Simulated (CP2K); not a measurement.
# HfSeS: 6 runs along one coordinate

System: HfSeS (3 atoms in the cell).
Method: Kohn-Sham DFT of a periodic cell, PBE, GTH-PBE with UZH-TZVP basis, no spin polarisation (CP2K 2026.2).

The 6 runs differ only in the geometry, by an even scaling of the cell at fixed fractional positions. The structure derives from a Materials Project entry.

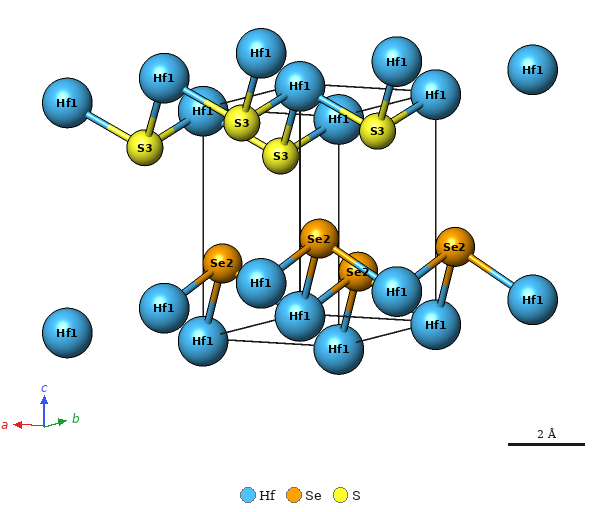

Figure 1. The structure of run 4 (ball-and-stick view of the cell of the calculation, repeated 2 × 2 × 1, seen at an oblique angle; atoms are numbered from 1 in the order of the input).

## Input of run 4
```
&GLOBAL
  PROJECT hfses_eos
  RUN_TYPE ENERGY_FORCE
  PRINT_LEVEL LOW
&END GLOBAL
&FORCE_EVAL
  METHOD QS
  STRESS_TENSOR ANALYTICAL
  &DFT
    BASIS_SET_FILE_NAME BASIS_MOLOPT_UZH
    POTENTIAL_FILE_NAME POTENTIAL_UZH
    WFN_RESTART_FILE_NAME previous-RESTART.kp
    &MGRID
      CUTOFF 450
      REL_CUTOFF 60
      NGRIDS 4
    &END MGRID
    &QS
      METHOD GPW
      EPS_DEFAULT 1.0E-10
    &END QS
    &KPOINTS
      SCHEME MONKHORST-PACK 8 8 5
      GAMMA_CENTERED T
      SYMMETRY T
      SYMMETRY_BACKEND SPGLIB
    &END KPOINTS
    &SCF
      SCF_GUESS RESTART
      EPS_SCF 1.0E-6
      MAX_SCF 100
      ADDED_MOS 15
      CHOLESKY OFF
      EPS_EIGVAL 1.0E-7
      &DIAGONALIZATION ON
        ALGORITHM STANDARD
      &END DIAGONALIZATION
      &MIXING ON
        METHOD BROYDEN_MIXING
        ALPHA 0.4
        BETA 1.5
        NBUFFER 8
      &END MIXING
      &SMEAR ON
        METHOD FERMI_DIRAC
        ELECTRONIC_TEMPERATURE 580.23
      &END SMEAR
    &END SCF
    &XC
      &XC_FUNCTIONAL
        &GGA_X_PBE
        &END GGA_X_PBE
        &GGA_C_PBE
        &END GGA_C_PBE
      &END XC_FUNCTIONAL
    &END XC
    &PRINT
      &KPOINTS ON
      &END KPOINTS
      &MULLIKEN ON
      &END MULLIKEN
      &MO ON
        ENERGIES T
        OCCUPATION_NUMBERS T
        &EACH
          QS_SCF 0
        &END EACH
        ADD_LAST NUMERIC
      &END MO
    &END PRINT
  &END DFT
  &SUBSYS
    &CELL
      A 3.7265583063 0.0000000000 0.0000000000
      B -1.8632791532 3.2272941619 0.0000000000
      C 0.0000000000 0.0000000000 6.3247728430
      PERIODIC XYZ
    &END CELL
    &COORD
      SCALED
      Hf  0.0000000000 0.0000000000 0.9881210900
      Se  0.3333333333 0.6666666667 0.2424842600
      S   0.6666666667 0.3333333333 0.7693946500
    &END COORD
    &KIND Hf
      BASIS_SET TZVP-MOLOPT-PBE-GTH-q12
      POTENTIAL GTH-PBE-q12
    &END KIND
    &KIND Se
      BASIS_SET TZVP-MOLOPT-PBE-GTH-q6
      POTENTIAL GTH-PBE-q6
    &END KIND
    &KIND S
      BASIS_SET TZVP-MOLOPT-PBE-GTH-q6
      POTENTIAL GTH-PBE-q6
    &END KIND
    &PRINT
      &ATOMIC_COORDINATES ON
      &END ATOMIC_COORDINATES
      &CELL ON
      &END CELL
    &END PRINT
  &END SUBSYS
  &PRINT
    &FORCES ON
    &END FORCES
    &STRESS_TENSOR ON
    &END STRESS_TENSOR
  &END PRINT
&END FORCE_EVAL
```

Command:
```bash
OMP_NUM_THREADS=1 cp2k.psmp -i hfses_eos.inp -o hfses_eos.out
```

Lattice vectors (Å) and fractional positions of run 4:
```
   3.726558    0.000000    0.000000
  -1.863279    3.227294    0.000000
   0.000000    0.000000    6.324773
Hf  0.000000  0.000000  0.988121
Se  0.333333  0.666667  0.242484
S   0.666667  0.333333  0.769395
```

Run 3 differs from it as follows:
```diff
-      A 3.7265583063 0.0000000000 0.0000000000
-      B -1.8632791532 3.2272941619 0.0000000000
-      C 0.0000000000 0.0000000000 6.3247728430
+      A 3.6771941057 0.0000000000 0.0000000000
+      B -1.8385970529 3.1845435102 0.0000000000
+      C 0.0000000000 0.0000000000 6.2409911524
```

## Results, with one run withheld

```csv
run,volume per atom (Å³),"free energy per atom, from the lowest run given (meV)",pressure (GPa),gap on the mesh (eV)
1,23.367,39.89,7.41,0.77
2,23.864,20.48,5.14,0.81
3,24.361,?,?,?
4,25.355,0.00,−0.46,0.90
5,25.853,3.83,−1.98,0.93
6,26.350,12.20,−3.37,0.95
```

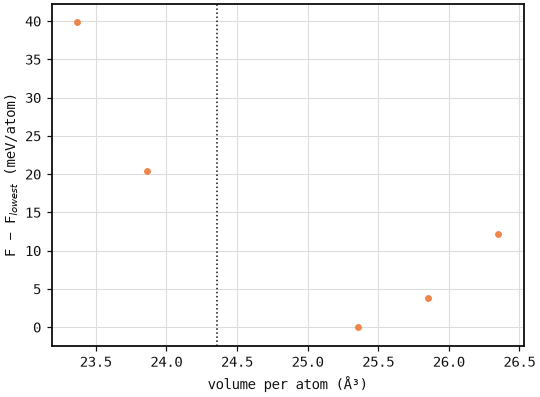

Figure 2. Free energy per atom of the runs given; the dotted line marks run 3.

Fit the runs given and predict run 3.

A cubic polynomial in V^(−2/3) (the Birch–Murnaghan form), fitted to the 5 runs given, misses them by at most 0.01 meV per atom. With x = V^(−2/3) − 0.11723 Å⁻², it reads F = 0.74457 + 2044.7 x + 1.095e+06 x² − 57093 x³ (meV per atom). At run 3 it gives 7.78 meV per atom, and the run itself gives 7.78. The slope of the fit gives a pressure −dF/dV of 3.09 GPa there, and the run prints 3.08 GPa. The fit has its minimum at 25.215 Å³ per atom, where V d²F/dV² gives 83.7 GPa. Cell shape and fractional positions are held, so this is the stiffness under even scaling; the relaxed bulk modulus wasn't computed and can be far lower in a crystal of layers, chains or molecules like this one. The gap on the mesh goes, without turning, from 0.77 eV in run 1 to 0.95 eV in run 6; run 3 has 0.84 eV. These are gaps of this functional on this mesh, which can miss the band edges; they aren't the measured gap.

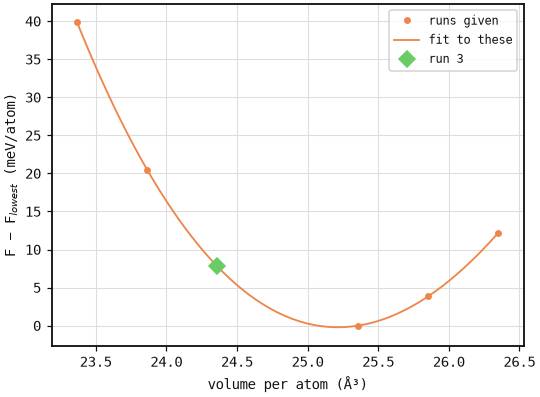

Figure 3. The fit and the withheld run.

## Some lines of the output (run 3)
```
[...]
 CELL_REF| Volume [angstrom^3]:                                        73.083159
                        Smear method:                                FERMI_DIRAC
  Step     Update method      Time    Convergence         Total energy    Change
  Fermi energy:                                                 0.19557617266710
  Total energy:                                               -69.09608263872357
  Total energy (extrapolated to T->0):                        -69.09608246265104
 MO| E(Fermi):            0.195576 a.u.          5.321898 eV
 MO| Band gap:            0.144809 a.u.          3.940440 eV
 MO| Band gap:            0.149920 a.u.          4.079536 eV
 MO| Band gap:            0.151485 a.u.          4.122116 eV
 MO| Band gap:            0.106457 a.u.          2.896832 eV
 MO| Band gap:            0.119814 a.u.          3.260311 eV
 MO| Band gap:            0.121063 a.u.          3.294293 eV
 MO| Band gap:            0.108484 a.u.          2.951996 eV
```

Notes: Spin–orbit coupling is left out, which matters for Hf.

Time and hardware: 6 timed runs behind this (PBE single point; inputs of 3 atoms) needed 41 to 46 s of wall time each (median 44 s), on one thread of Arm Neoverse N1. The hosts were shared with other jobs, which can slow a run.
